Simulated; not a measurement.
System: Na2Au, space group I4/mcm, 6 atoms in the cell.

```xyz
6
Lattice="-3.6385 3.6385 2.8180 3.6385 -3.6385 2.8180 3.6385 3.6385 -2.8180" Properties=species:S:1:pos:R:3 pbc="T T T"
Na    1.2652    4.9037    0.0000
Na    2.3733    1.2652    0.0000
Na    2.3733   -1.2652    2.8180
Na    1.2652    2.3733    2.8180
Au    0.0000    0.0000    1.4090
Au    0.0000    0.0000    4.2270
```

Computed with an electronic-structure code: DFT r2SCAN, scalar-relativistic, plane waves, PAW, no spin polarisation, 8×8×8 k mesh.

Predict the main features of the band structure and density of states. The path is Γ–X–M–Γ–Z|Z0–M|X–P–N–Γ.

A metal: bands cross the Fermi level along this path. At Γ the nearest levels lie 3.18 eV below and 0.80 eV above the Fermi level. The density of states at the Fermi level is about 1.8 per eV and cell (mean within 0.25 eV), or 0.29 per atom. By projected weight, the states within 0.3 eV of the Fermi level are Na 3s (75 %) and Au 6s (15 %); the projections cover about 80 % of the total there.

Spin-orbit coupling is left out, which matters for Au.

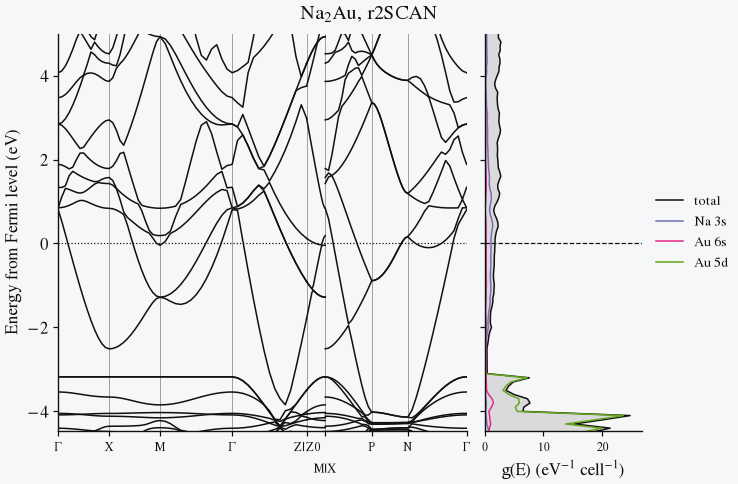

Band structure and density of states. Energies are counted from the Fermi level. The partial curves are projected on Löwdin-orthogonalised atomic shells; they sum to less than the total at higher energies, where shells without a projector contribute.

Run time: a run of the r2SCAN single point behind this (6 atoms in its input) took 57 s of wall time on 2 threads of Intel Xeon 6975P-C (Granite Rapids), with a peak memory of 1.4 GiB. Launch command: `dft run input.yaml --threads 2 --pin off --max-ram 5120MiB --backend cpu --events-out ev --progress --plain --runs-dir out`. The host was shared, and the program was a development build.
